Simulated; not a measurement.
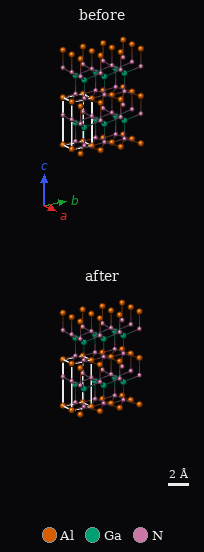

The structure of crystalline AlGaN2 (set up in P3m1) before (top) and after (bottom) a relaxation, at one scale.

The picture is a ball-and-stick view of the cell of the calculation, repeated 2 × 3 × 2 with one cell outlined, seen slightly off an axis.

The calculation used DFT LDA, scalar-relativistic, plane waves, PAW; settings changed.

The input:
```yaml
crystal:
  lattice:
    - [3.0440583328, 0.0, 0.0]
    - [-1.5220291664, 2.6362318468, 0.0]
    - [0.0, 0.0, 4.9240332844]
  atoms:
    - { symbol: Al, position: [0.0, 0.0, 0.9999647226] }
    - { symbol: Ga, position: [0.6666666667, 0.3333333333, 0.4969884948] }
    - { symbol: "N", position: [0.6666666667, 0.3333333333, 0.1124028797] }
    - { symbol: "N", position: [0.0, 0.0, 0.6270439128] }
basis:
  ecutwfc: 420
kpoints:
  mp_grid: { grid: [12, 12, 6] }
hamiltonian:
  xc: lda
scf:
  occupations: { method: fixed }
  eigensolver: { kind: davidson }
output:
  forces: true
  eigenvalues: true
  stress: true
relax:
  adjacent_minimum: "off"
  f_tol: 0.001
  max_steps: 60
  cell: { stress_tol: 0.02, p_target: 35.0 }
```

Launched with:
```bash
dft run input.yaml --threads 1 --pin off --max-ram 3072MiB --backend cpu --events-out ev --progress --plain --runs-dir out
```

Q: Describe what moved and what it gained.

A: The atoms keep their places relative to the cell (all moves are under 0.005 Å). Cell: a = b 3.044 → 2.990 Å (−1.8 %), c 4.924 → 4.830 Å (−1.9 %). Volume −5.4 %. Near-neighbour distances that change, for instance: Al1–N3 1.843 → 1.808 Å, Ga2–N3 1.894 → 1.859 Å, Al1–N4 1.836 → 1.802 Å, Ga2–N4 1.871 → 1.838 Å. The space group stays P3m1 (No. 156). After 6 accepted moves (8 points after the start) the energy has risen by 86.4 meV per atom. With the target pressure of 35 GPa, the enthalpy E + pV changes by −29.3 meV per atom. The largest force component goes from 0.0005 to 0.00048 eV/Å. The pressure goes from 18.00 to 35.00 GPa. At 2 points the geometry stayed and the basis and grid were re-selected for the new cell (energy shift of 1.8 meV per atom at most each time).

The run behind this (4 atoms in its input) took 36 s of wall time on one thread of Intel Xeon 6975P-C (Granite Rapids), with a peak memory of 0.37 GiB. The host was shared, and the program was a development build.
